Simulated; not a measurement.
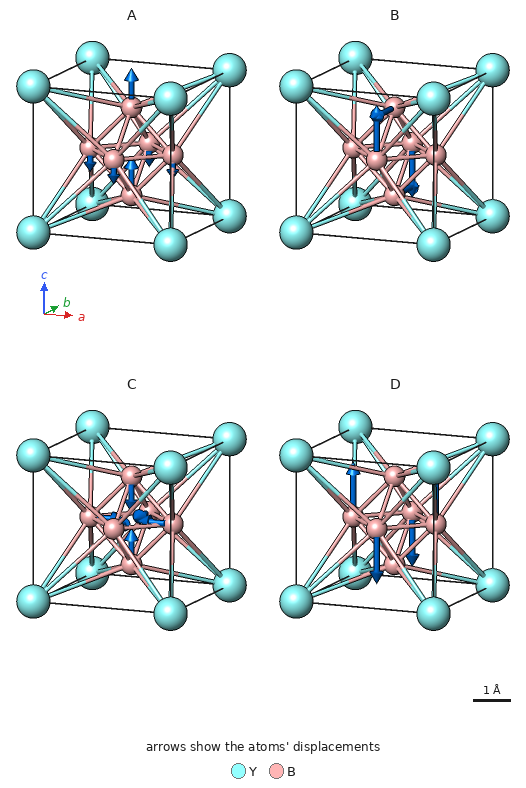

Four optical modes of crystalline YB₆ at the zone centre, in no order (one member of each degenerate set). Displacements are drawn as blue arrows; their common scale and sign are arbitrary. A ball-and-stick model of the cell of the calculation, seen slightly off an axis.

These are results of DFT LDA, scalar-relativistic, plane waves, PAW, not measurements. (plane-wave cutoff 420 eV; k-point mesh 10 × 10 × 10; occupations fermi dirac; smearing width 0.15 eV; no spin polarisation)

The frequencies depend somewhat on the k-mesh and the smearing.

**Rank the modes by frequency, softest first.**

D (532 cm⁻¹), B (738 cm⁻¹), A (898 cm⁻¹), C (1389 cm⁻¹). D, T₂u: The Y atoms stay at rest; all motion is along c; atoms of one kind move against one another, with no net shift of their sublattice. B, T₂g: The Y atoms stay at rest; atoms of one kind move against one another, with no net shift of their sublattice. A, T₁u: The Y atoms hardly move; all motion is along c; atoms of one kind move against one another, with no net shift of their sublattice. C, A₁g: The Y atoms stay at rest; atoms of one kind move against one another, with no net shift of their sublattice; of the bonds it mainly stretches B–B, some lengthening while others shorten. The crystal is metallic in this run.

Cost: the LDA phonon run behind this took 61 s of wall time on 2 threads of Arm Neoverse V1, with a peak memory of 1.3 GiB. The command was `dft run input.yaml --threads 2 --pin off --max-ram 6144MiB --backend cpu --events-out ev --progress --plain --runs-dir out`. The host was shared with other jobs. The program was a development build.
